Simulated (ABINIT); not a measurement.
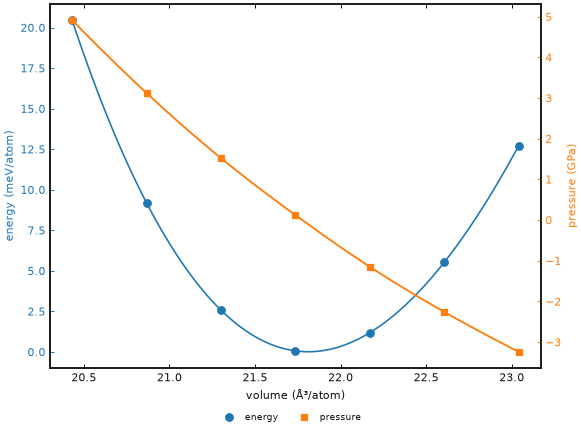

Energy and pressure against volume for HgS, space group Fm-3m (No. 225).

A third-order Birch–Murnaghan fit gives V0 = 21.81 Å³/atom, B0 = 65.7 GPa and B′ = 5.1. The energy is 20.45 meV/atom at volume 20.43 Å³/atom and 12.70 meV/atom at 23.04 Å³/atom; the lowest computed point is at volume 21.74 Å³/atom (0.07 meV/atom), and no other minimum shows. The pressure falls from 4.91 GPa at volume 20.43 Å³/atom to −3.24 GPa at 23.04 Å³/atom, and changes sign near 21.78 Å³/atom.

Computed with ABINIT 10.8.3: plane-wave DFT, no spin polarisation; energies at scaled volumes of the given cell, shape and fractions fixed, counted from the fit's minimum, third-order Birch-Murnaghan fit. Level: BP86.

- k mesh: 8×8×8
- occupations: Fermi–Dirac
- smearing width: 0.05 eV
- potentials: JTH PAW PBE v2.0
- wave cutoff: 544.2 eV
- program settings: ecut fine grid 1088.46 eV

Cell as given: a = 3.947 Å, b = 3.947 Å, c = 3.947 Å, α = 60.00°, β = 60.00°, γ = 60.00°; 2 atoms.

Keep in mind: pressures at fixed basis lie under the slope of the energies; spin-orbit coupling left out, heavy elements.

Cost: the BP86 equation of state behind this (2 atoms in its input) took 3.9 min of wall time on one thread of Arm Neoverse N1. Command: `abinit run.abi > log 2>&1`. The host was shared with other jobs, which can slow a run.
